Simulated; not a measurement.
AlAs: single-point calculation (part 2 of 2)

AlAs (slab, 16 atoms in the cell); DFT PBE+D3(BJ), scalar-relativistic, plane waves, PAW, no spin polarisation; cutoff 420 eV, 2×2×1 k-mesh, Gaussian smearing of 0.05 eV. The structure derives from an entry of the Crystallography Open Database. It belongs to a series of runs on one base structure; here: the slab at its places in the relaxed adsorbed structure.

Geometry of the input (Å; fractional positions):
```
8.0104  0.0000  0.0000
-4.0052  6.9372  0.0000
0.0000  0.0000  25.7784
As 0.5000  0.0000  0.3103
As 0.5000  0.5000  0.3103
As 0.0000  0.0000  0.3103
As 0.0000  0.5000  0.3103
Al 0.1667  0.8333  0.3421
Al 0.1667  0.3333  0.3421
Al 0.6667  0.8333  0.3421
Al 0.6667  0.3333  0.3421
As 0.6664  0.8296  0.4423
As 0.6664  0.3368  0.4423
As 0.1739  0.8370  0.4414
As 0.1782  0.3391  0.4430
Al 0.3375  0.6688  0.4745
Al 0.3375  0.1686  0.4745
Al 0.8410  0.6706  0.4699
Al 0.8387  0.1694  0.4579
```

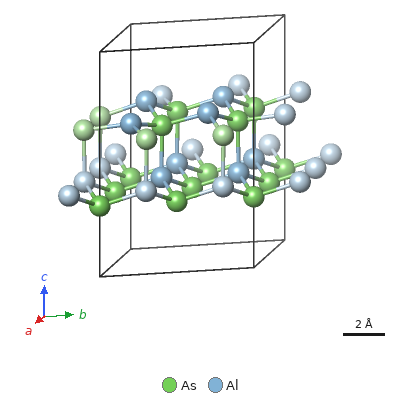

Fig. 1: The input geometry (ball-and-stick view of the cell of the calculation, with the vacuum cut short, seen slightly off an axis; neighbours outside the cell are drawn fainter).

Output, continued
```
SCF iter   1: F=—  HF=-43152.519607 eV  |F-HF|=—  |Δ(HF+E_count)|=         —  Δρ=2.68e-3  dr2=1.69e0  ethr=1.77e-3  p=0.627 e·Å  D=7.92e-2 V/Å  ΔV_dip=-2.04 eV  dr2_dipole=4.59e-1  V_vac-E_F(+/−)=3.41/5.45 eV  ⟨swp⟩=9.5  Hψ=1589  notcnv=0  defer=5
efield: sawtooth ramp at fractional position 0.8724 (placed from the atoms, in the widest stretch of the axis that holds none; the zero of the levels goes with the place), width 0.0400; the density the first Hamiltonian is built on has a dipole p = 0.627 e·Å; the dipole correction subtracts the counter field D = 7.92e-2 V/Å, which shifts the + side's vacuum level by -2.04 eV against the − side's; the planar-averaged density in the ramp window peaks in size at 4.9e-7 e/Å³
preconditioner: auto → Resta (q_TF=auto, 1.860 Å⁻¹)  ε∞=2.1  [insulator: Δε(μ)=0.538 eV  Ē_g=7.435 eV  σ=0.050 eV  W_gap=1.00  n_scr=164 (ndim 8)  ℏωp=7.8 eV  f_vac=0.682  D(μ)=0.00/eV (n_scr^D=0)  ε∞_Penn≈2.1  vacuum switching on, ρ_ref=4.0e-3 e/Å³]
SCF iter   2: F=—  HF=-43154.872513 eV  |F-HF|=—  |Δ(HF+E_count)|=    2.35e0  Δρ=1.58e-2  dr2=6.55e1  ethr=1.17e-3  p=1.279 e·Å  D=1.62e-1 V/Å  ΔV_dip=-4.16 eV  dr2_dipole=2.04e1  V_vac-E_F(+/−)=2.23/6.40 eV  ⟨swp⟩=3.5  Hψ=521  notcnv=0  defer=38  recentre
preconditioner: auto → LDOS  [metal: Δε(μ)=0.030 eV  Ē_g=7.063 eV  σ=0.050 eV  W_gap=0.31  n_scr=164 (ndim 8)  ℏωp=7.8 eV  f_vac=0.682  D(μ)=26.96/eV (n_scr^D=152)  β→1.0]
SCF iter   3: F=—  HF=-43152.448041 eV  |F-HF|=—  |Δ(HF+E_count)|=    2.42e0  Δρ=2.11e-3  dr2=1.01e0  ethr=1.17e-3  p=0.662 e·Å  D=8.36e-2 V/Å  ΔV_dip=-2.16 eV  dr2_dipole=2.69e-1  V_vac-E_F(+/−)=3.33/5.49 eV  ⟨swp⟩=3.2  Hψ=493  notcnv=0  defer=13
SCF iter   4: F=—  HF=-43152.371701 eV  |F-HF|=—  |Δ(HF+E_count)|=   7.63e-2  Δρ=1.27e-3  dr2=2.91e-1  ethr=7.03e-4  p=0.723 e·Å  D=9.13e-2 V/Å  ΔV_dip=-2.35 eV  dr2_dipole=7.05e-2  V_vac-E_F(+/−)=3.18/5.53 eV  ⟨swp⟩=1.5  Hψ=418  notcnv=0  defer=28
SCF iter   5: F=—  HF=-43152.425752 eV  |F-HF|=—  |Δ(HF+E_count)|=   5.41e-2  Δρ=4.11e-3  dr2=3.67e0  ethr=2.02e-4  p=0.806 e·Å  D=1.02e-1 V/Å  ΔV_dip=-2.63 eV  dr2_dipole=9.89e-1  V_vac-E_F(+/−)=2.94/5.57 eV  ⟨swp⟩=3.0  Hψ=410  notcnv=0  defer=38  recentre
SCF iter   6: F=—  HF=-43152.362580 eV  |F-HF|=—  |Δ(HF+E_count)|=   6.32e-2  Δρ=9.96e-4  dr2=2.08e-1  ethr=2.02e-4  p=0.724 e·Å  D=9.14e-2 V/Å  ΔV_dip=-2.36 eV  dr2_dipole=5.26e-2  V_vac-E_F(+/−)=3.16/5.52 eV  ⟨swp⟩=3.0  Hψ=425  notcnv=0  defer=38
SCF iter   7: F=—  HF=-43152.348989 eV  |F-HF|=—  |Δ(HF+E_count)|=   1.36e-2  Δρ=3.70e-4  dr2=2.15e-2  ethr=1.44e-4  p=0.743 e·Å  D=9.38e-2 V/Å  ΔV_dip=-2.42 eV  dr2_dipole=4.97e-3  V_vac-E_F(+/−)=3.10/5.52 eV  ⟨swp⟩=1.0  Hψ=314  notcnv=0  defer=38
SCF iter   8: F=—  HF=-43152.348264 eV  |F-HF|=—  |Δ(HF+E_count)|=   7.25e-4  Δρ=2.21e-4  dr2=9.62e-3  ethr=1.49e-5  p=0.750 e·Å  D=9.47e-2 V/Å  ΔV_dip=-2.44 eV  dr2_dipole=2.59e-3  V_vac-E_F(+/−)=3.08/5.52 eV  ⟨swp⟩=2.0  Hψ=356  notcnv=0  defer=38
SCF iter   9: F=—  HF=-43152.348221 eV  |F-HF|=—  |Δ(HF+E_count)|=   4.31e-5  Δρ=2.02e-4  dr2=7.63e-3  ethr=6.68e-6  p=0.747 e·Å  D=9.43e-2 V/Å  ΔV_dip=-2.43 eV  dr2_dipole=1.95e-3  V_vac-E_F(+/−)=3.08/5.51 eV  ⟨swp⟩=1.0  Hψ=314  notcnv=0  defer=38
SCF iter  10: F=—  HF=-43152.348030 eV  |F-HF|=—  |Δ(HF+E_count)|=   1.91e-4  Δρ=1.11e-4  dr2=2.31e-3  ethr=5.30e-6  p=0.742 e·Å  D=9.38e-2 V/Å  ΔV_dip=-2.42 eV  dr2_dipole=5.75e-4  V_vac-E_F(+/−)=3.09/5.51 eV  ⟨swp⟩=1.0  Hψ=314  notcnv=0  defer=38
SCF iter  11: F=—  HF=-43152.347982 eV  |F-HF|=—  |Δ(HF+E_count)|=   4.79e-5  Δρ=7.14e-5  dr2=1.03e-3  ethr=1.60e-6  p=0.743 e·Å  D=9.38e-2 V/Å  ΔV_dip=-2.42 eV  dr2_dipole=2.63e-4  V_vac-E_F(+/−)=3.09/5.51 eV  ⟨swp⟩=1.0  Hψ=314  notcnv=0  defer=38
SCF iter  12: F=—  HF=-43152.347947 eV  |F-HF|=—  |Δ(HF+E_count)|=   3.47e-5  Δρ=2.19e-5  dr2=9.25e-5  ethr=7.13e-7  p=0.744 e·Å  D=9.39e-2 V/Å  ΔV_dip=-2.42 eV  dr2_dipole=2.32e-5  V_vac-E_F(+/−)=3.09/5.51 eV  ⟨swp⟩=1.0  Hψ=314  notcnv=0  defer=38
SCF iter  13: F=—  HF=-43152.347808 eV  |F-HF|=—  |Δ(HF+E_count)|=   1.39e-4  Δρ=5.35e-6  dr2=4.80e-6  ethr=6.43e-8  p=0.744 e·Å  D=9.40e-2 V/Å  ΔV_dip=-2.42 eV  dr2_dipole=1.13e-6  V_vac-E_F(+/−)=3.09/5.51 eV  ⟨swp⟩=2.0  Hψ=346  notcnv=0  defer=38
SCF iter  14: F=—  HF=-43152.347808 eV  |F-HF|=—  |Δ(HF+E_count)|=   5.81e-8  Δρ=1.23e-6  dr2=1.77e-7  ethr=3.33e-9  p=0.744 e·Å  D=9.40e-2 V/Å  ΔV_dip=-2.42 eV  dr2_dipole=3.43e-8  V_vac-E_F(+/−)=3.09/5.51 eV  ⟨swp⟩=2.0  Hψ=362  notcnv=0  defer=38
SCF iter  15: F=-43152.347808 eV  HF=-43152.347808 eV  |F-HF|=1.76e-8  |Δ(HF+E_count)|=   3.56e-8  Δρ=3.40e-7  dr2=4.17e-9  ethr=6.94e-11  p=0.744 e·Å  D=9.40e-2 V/Å  ΔV_dip=-2.42 eV  dr2_dipole=8.06e-11  V_vac-E_F(+/−)=3.09/5.51 eV  ⟨swp⟩=20.0  Hψ=1802  notcnv=0
SCF 1 converged in 15 iterations: F = -43152.347808 eV  dr2 = 4.17e-9
  greatest PAW one-centre occupation: 0.999 electrons in one spin orbital (limit 2), on the As atom at site 2 (counted from 0), in its partial waves of l = 2
SCF converged after 15 iterations
Free energy (F): -43152.347808 eV
Harris-Foulkes:  -43152.347808 eV  (|F-HF|=1.76e-8)
Internal energy: -43152.336022 eV  (E = F + TS)
E sigma→0 (E₀):  -43152.341915 eV
Entropy (-TS):   -0.011786 eV (-0.737 meV/atom)
Fermi energy:    -1.412443 eV
Dipole field:    D = 0.093957 V/Å  (p = 0.743808 e·Å, saw-weighted, corrected)
Work function:   Φ+ = 3.0888 eV   Φ− = 5.5109 eV
Levels:          The Fermi level and band energies are counted from a zero that moves with the ramp; work functions are not
--- Per-component energies (eV) ---
  E_band       = -3327.179213
  E_kinetic    = 997.934767
  E_local      = -101309.414051  (includes V_loc(G=0)·N_el)
  E_nonlocal   = -5279.874230
  E_hartree    = 50643.905010
  E_xc         = -942.953166
  E_vxc        = -853.667173  (∫ρ·V_xc dr)
  E_paw        = -18420.938593  (= ΣΔE_a)
  E_vpaw       = 1826.035087  (= ΣTr[D̂ρ^β])
  E_aug_tail   = 0.000046  (compensation charges beyond the density's cutoff)
  E_efield     = 0.034943  (sawtooth field / dipole correction)
  E_vefield    = 3.995085  (∫n·V_field dr)
  E_ewald      = 31162.333239
  E_disp       = -3.363987  (pairwise vdW)
  E_smearing   = -0.011786  (= −TS)
  E_closure    = 0.000000  (closes the sum)
  Σ components = -43152.347808   (vs F -43152.347808, Δ=0.00e0)
--- Forces (eV/Å), atoms counted from 1 ---
  atom   1  As     0.03518825     0.02032051     0.60246769
  atom   2  As     0.00971344     0.00567299     0.50367631
  atom   3  As    -0.03294663     0.01035228     0.62983675
  atom   4  As    -0.00755266    -0.03363469     0.63000204
  atom   5  Al     0.02882282     0.01661449    -0.79308478
  atom   6  Al     0.14935549     0.08613653    -0.70737539
  atom   7  Al    -0.02923229    -0.15010782    -0.75682085
  atom   8  Al    -0.14465659     0.04966573    -0.75566579
  atom   9  As     0.00088375    -0.14950741     0.44629196
  atom  10  As    -0.12778718     0.07712666     0.44492626
  atom  11  As     0.12439147     0.06899748     0.76024412
  atom  12  As     0.17153033     0.10015820     0.38753435
  atom  13  Al    -0.20759359     0.08794524    -0.44062739
  atom  14  Al    -0.02801409    -0.22224440    -0.43934131
  atom  15  Al     0.07011779     0.03934702    -0.40449749
  atom  16  Al    -0.01222122    -0.00684379    -0.10755844
  max |Σ_I F_I| component: 8.03e-6 eV/Å
--- Band table (eV) ---
  k-point 0: bands = ["-37.2904", "-37.2898", "-37.2866", "-37.2758", "-37.2754", "-37.2741", "-37.2739", "-37.2721", "-37.2709", "-37.2694", "-37.2565", "-37.2560", "-37.2559", "-37.2516", "-37.2504", "-37.2496", "-37.2467", "-37.2408", "-37.2237", "-37.2228", "-35.6905", "-35.6900", "-35.6802", "-35.6799", "-35.6795", "-35.6793", "-35.6531", "-35.6498", "-35.6494", "-35.6486", "-35.6477", "-35.6438", "-35.6437", "-35.6167", "-35.6158", "-35.5162", "-35.5107", "-35.5101", "-35.4919", "-35.4917", "-14.0506", "-12.9689", "-12.9555", "-12.8992", "-12.1014", "-11.0516", "-11.0344", "-10.9447", "-8.1197", "-7.9750", "-7.9242", "-6.6389", "-6.5824", "-6.5776", "-6.5031", "-4.5946", "-4.5462", "-4.4379", "-4.4160", "-4.3023", "-4.2979", "-3.3316", "-3.3018", "-3.2929", "-2.6045", "-2.5811", "-2.5764", "-2.5538", "-2.5221", "-2.2906", "-1.4581", "-1.4567", "-1.1001", "-1.0929", "-0.9777", "-0.6839", "-0.4671", "-0.3463", "-0.2809", "-0.0883", "1.0395", "1.1115", "1.1545", "1.2467", "1.5270", "1.5576", "1.6388", "1.8459"]
  k-point 1: bands = ["-37.2901", "-37.2901", "-37.2866", "-37.2757", "-37.2755", "-37.2740", "-37.2740", "-37.2721", "-37.2709", "-37.2694", "-37.2563", "-37.2563", "-37.2559", "-37.2516", "-37.2500", "-37.2499", "-37.2467", "-37.2408", "-37.2237", "-37.2228", "-35.6902", "-35.6902", "-35.6801", "-35.6800", "-35.6794", "-35.6794", "-35.6530", "-35.6496", "-35.6496", "-35.6482", "-35.6482", "-35.6438", "-35.6437", "-35.6167", "-35.6158", "-35.5162", "-35.5107", "-35.5101", "-35.4919", "-35.4917", "-13.6101", "-13.5645", "-12.9783", "-12.9399", "-11.6604", "-11.6182", "-11.0512", "-10.9903", "-7.6714", "-7.5743", "-6.7055", "-6.5171", "-6.3063", "-6.2512", "-5.7880", "-5.6480", "-5.5664", "-5.5376", "-4.2815", "-4.2730", "-4.0777", "-4.0423", "-3.9868", "-3.9270", "-3.8206", "-3.7824", "-2.4735", "-2.4101", "-2.1308", "-2.0848", "-1.9069", "-1.8323", "-1.3261", "-1.2688", "-0.9541", "-0.4674", "0.1923", "0.3230", "1.2033", "1.4557", "1.5987", "1.6630", "2.0462", "2.1382", "2.2673", "2.3203", "2.6732", "2.7690"]
  k-point 2: bands = ["-37.2904", "-37.2898", "-37.2866", "-37.2758", "-37.2754", "-37.2741", "-37.2739", "-37.2721", "-37.2709", "-37.2694", "-37.2565", "-37.2560", "-37.2559", "-37.2516", "-37.2504", "-37.2495", "-37.2467", "-37.2409", "-37.2237", "-37.2228", "-35.6905", "-35.6900", "-35.6802", "-35.6799", "-35.6795", "-35.6793", "-35.6530", "-35.6498", "-35.6494", "-35.6486", "-35.6477", "-35.6438", "-35.6437", "-35.6167", "-35.6158", "-35.5162", "-35.5107", "-35.5101", "-35.4919", "-35.4917", "-13.6223", "-13.5477", "-12.9880", "-12.9366", "-11.6741", "-11.6018", "-11.0647", "-10.9788", "-7.6722", "-7.5373", "-6.7534", "-6.4947", "-6.3176", "-6.2436", "-5.8345", "-5.6104", "-5.5701", "-5.5526", "-4.3040", "-4.2484", "-4.0895", "-4.0272", "-4.0232", "-3.8849", "-3.8207", "-3.7805", "-2.5058", "-2.3614", "-2.1439", "-2.0719", "-1.9147", "-1.8055", "-1.3812", "-1.1395", "-1.0433", "-0.4594", "0.1874", "0.3640", "1.0951", "1.5064", "1.5649", "1.6755", "2.0242", "2.1437", "2.2640", "2.3144", "2.7067", "2.7849"]
  k-point 3: bands = ["-37.2901", "-37.2901", "-37.2866", "-37.2757", "-37.2755", "-37.2740", "-37.2740", "-37.2721", "-37.2709", "-37.2694", "-37.2563", "-37.2563", "-37.2559", "-37.2516", "-37.2500", "-37.2499", "-37.2467", "-37.2408", "-37.2237", "-37.2228", "-35.6902", "-35.6902", "-35.6801", "-35.6800", "-35.6794", "-35.6794", "-35.6530", "-35.6496", "-35.6496", "-35.6482", "-35.6482", "-35.6438", "-35.6437", "-35.6167", "-35.6158", "-35.5162", "-35.5107", "-35.5101", "-35.4919", "-35.4917", "-13.6103", "-13.5643", "-12.9785", "-12.9398", "-11.6604", "-11.6182", "-11.0511", "-10.9903", "-7.6712", "-7.5746", "-6.7057", "-6.5169", "-6.3063", "-6.2513", "-5.7883", "-5.6477", "-5.5662", "-5.5375", "-4.2815", "-4.2729", "-4.0778", "-4.0422", "-3.9871", "-3.9271", "-3.8206", "-3.7824", "-2.4738", "-2.4098", "-2.1308", "-2.0847", "-1.9069", "-1.8321", "-1.3266", "-1.2683", "-0.9542", "-0.4673", "0.1926", "0.3228", "1.2027", "1.4560", "1.5985", "1.6631", "2.0460", "2.1383", "2.2675", "2.3202", "2.6736", "2.7690"]
```

Summary

- outcome: converged
- electrons treated: 144
- free energy: −43152.3478 eV
- vacuum level above the Fermi level, top face: 3.09 eV
- vacuum level above the Fermi level, bottom face: 5.51 eV
- Fermi energy: −1.412 eV
- gap on the k-point mesh: 0.08 eV
- work function (upper face): 3.09 eV
- largest force (length of the vector): 0.794 eV/Å
- hardware: 4 threads of Arm Neoverse V1, 24 GiB of memory available, shared host
- wall time: 14 s (CPU time 48 s)
- peak memory: 2.8 GiB
